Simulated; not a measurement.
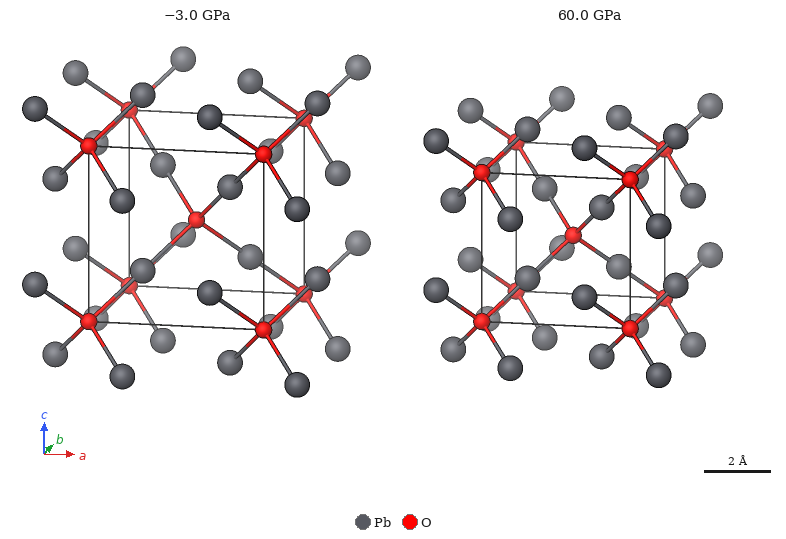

Solid Pb2O (set up in Pn-3m), relaxed (cell and atoms) at several target pressures. The picture shows the first and the last member. Style: ball-and-stick. Shown: the cell of the calculation, slightly off an axis.

Computed with an electronic-structure code: DFT PBEsol, scalar-relativistic, plane waves, PAW. Set-up: plane-wave cutoff 420 eV; k-point mesh 8 × 8 × 8; occupations gaussian; smearing width 0.1 eV; no spin polarisation; cell and atoms relaxed; force threshold 0.008 eV/Å.

```tsv
pressure (GPa)	volume (Å³/atom)	a (Å)
−3.0	27.596	5.491
0.0	25.953	5.380
3.0	24.709	5.293
8.0	23.132	5.178
15.0	21.576	5.059
30.0	?	?
60.0	16.870	4.660
```

> One row is withheld. What does the calculation give there?

Murnaghan's form V = V₀(1 + B′P/B₀)^(−1/B′), with V₀ = 25.953 Å³ from the row at zero pressure, fits the other rows with B₀ = 55.5 GPa and B′ = 3.78 (largest miss 0.033 Å³). At 30.0 GPa it gives 25.953 × (1 + 3.78 × 30.0/55.5)^(−1/3.78) = 19.334 Å³ per atom. The calculation gives 19.384 Å³/atom (a = 4.881 Å). The estimate is 0.050 Å³/atom too low. From the first member to the last: O–Pb 2.378 → 2.018 Å.

The whole series:

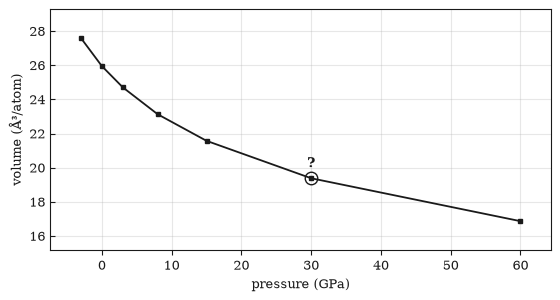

Each member starts from this one structure; whether another phase lies lower wasn't checked.

Run times: 7 of the runs behind this (inputs of 6 atoms) needed 26 to 66 s of wall time each (median 51 s), on one thread of Arm Neoverse V2. Among them: PBEsol cell relaxation, 26 s. Launch command: `dft run input.yaml --threads 1 --pin off --max-ram 2560MiB --backend cpu --events-out ev --progress --plain --runs-dir out`. The hosts were shared with other jobs. The program was a development build.
